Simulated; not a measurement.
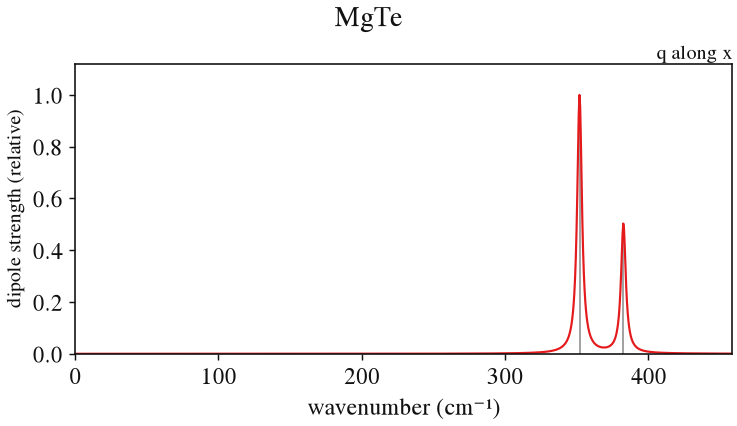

The picture above shows the polar optical modes, transverse and longitudinal, approaching the zone centre along x for MgTe, space group F-43m (No. 216). Lines are broadened by Lorentzians of 4 cm⁻¹ full width; the spectrum is scaled to its strongest line.

Structure:
```yaml
crystal:
  lattice:
    - [0.00000, 2.93441, 2.93441]
    - [2.93441, 0.00000, 2.93441]
    - [2.93441, 2.93441, 0.00000]
  atoms:
    - { symbol: Mg, position: [0.00000, 0.00000, 0.00000] }
    - { symbol: Te, position: [0.75000, 0.75000, 0.75000] }
```

Calculation: optical phonons of an insulator on the approach to the zone centre along x, y and z with the field of polar modes, imaginary frequencies are negative; plane waves with PAW datasets. Level: PBE, no spin polarisation.

| setting | value |
| --- | --- |
| wave cutoff | 420 eV |
| k mesh | 8×8×8 |
| occupations | fixed |
| pressure | 20 GPa |

### Which of the stronger lines are transverse and which longitudinal?

The transverse (TO, twofold) lines lie at 351.9 and the longitudinal (LO) ones at 382.5 cm⁻¹, the same along x, y and z by the cubic symmetry.

The computed values:

| at | frequency (cm⁻¹) | degeneracy | dipole strength ((D/Å)²/amu) |
| --- | --- | --- | --- |
| x | 351.9 | 2 | 6.24 |
| x | 382.5 | 1 | 3.12 |

Time and hardware: the PBE phonon run behind this took 2 min (wall time) on one thread (processor not recorded). Command: `dft run input.yaml --threads 1 --pin off --max-ram 1228MiB --backend cpu --events-out ev --progress --plain --runs-dir out`. The program was a development build.
